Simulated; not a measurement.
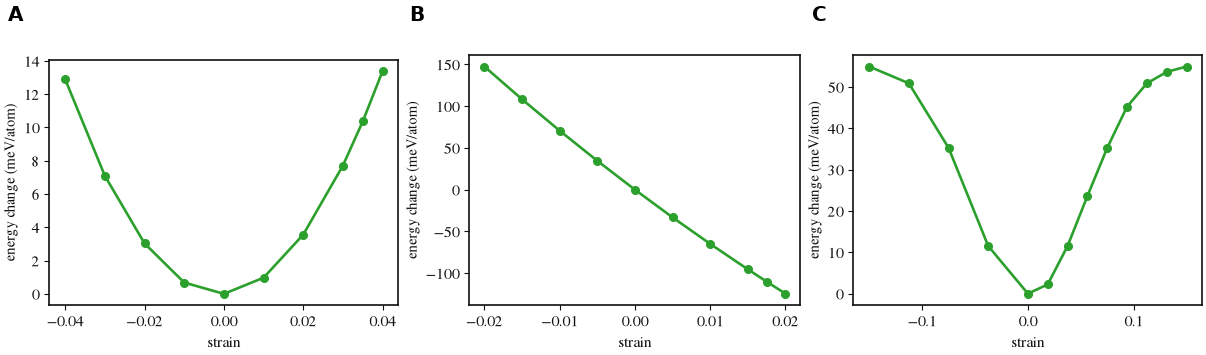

Each panel shows the energy change against strain for one of these solids: P, Pmna (No. 53), 132.5 Å³/atom, strain pattern [0, 0, 1, 0, 0, 0]; Si, I4/mmm (No. 139), 14.0 Å³/atom, strain pattern [1, -1, 0, 0, 0, 0]; TaN, P6_3mc (No. 186), 9.9 Å³/atom, strain pattern [0, 0, 1, 0, 0, 0].

Method: homogeneous strain of a crystal along one Voigt pattern with engineering shear, fractional coordinates fixed, by plane-wave density functional theory with PAW datasets, free energies less that of the undisturbed cell, pressure positive in compression; scalar-relativistic. Level: PBEsol, no spin polarisation.

Match the panels to the solids.

Answer. A is P (energy change from 0.00 meV/atom to 13.39 meV/atom); B is TaN (energy change from −124 meV/atom to 147 meV/atom); C is Si (energy change from 0.00 meV/atom to 54.93 meV/atom).

For P, limits of the calculation: reference crystal is not relaxed.

For Si, limits of the calculation: reference crystal is not relaxed.

For TaN, limits of the calculation: reference crystal is not relaxed.

Cost: 29 of the runs behind this (PBEsol single point) took 10 to 57 s of wall time each (median 21 s), on one thread of AMD EPYC (Zen 3) or Intel Xeon at 2.5 GHz (Skylake/Cascade Lake). The hosts were shared, so the times are rough. The program was a development build.
